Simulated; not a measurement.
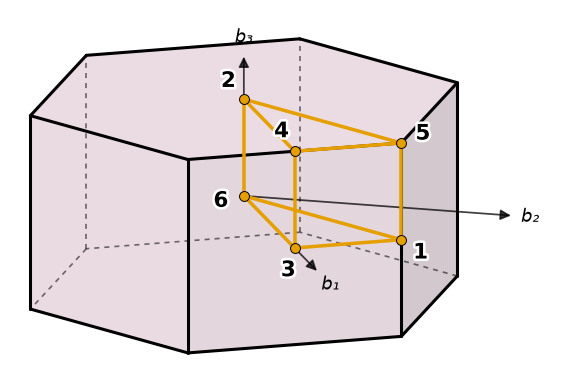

For GaP, coordinates from a relaxation with DFT PBE, scalar-relativistic, plane waves, PAW: the first Brillouin zone of a primitive hexagonal lattice (hP; extended symbol hP2) is drawn with its special points numbered. Geometry calculated from the standardised cell; symmetry tolerance 0.002 Å.

a = 3.882 Å, b = 3.882 Å, c = 6.394 Å, α = 90.00°, β = 90.00°, γ = 120.00°.

Labels and path follow the convention of Hinuma et al. (2017), as computed by seekpath; the arrows show the directions of the reciprocal primitive vectors b₁, b₂, b₃, in which coordinates are given.

Question: Give the label and coordinates of each numbered point.

Answer:
| no. | label | coordinates |
| --- | --- | --- |
| 1 | K | (1/3, 1/3, 0) |
| 2 | A | (0, 0, 1/2) |
| 3 | M | (1/2, 0, 0) |
| 4 | L | (1/2, 0, 1/2) |
| 5 | H | (1/3, 1/3, 1/2) |
| 6 | Γ | (0, 0, 0) |

A run of the PBE cell relaxation behind this (4 atoms in its input) took 28 s of wall time on 2 threads of Arm Neoverse V1, with a peak memory of 0.39 GiB. The host was shared with other jobs. The program was a development build.
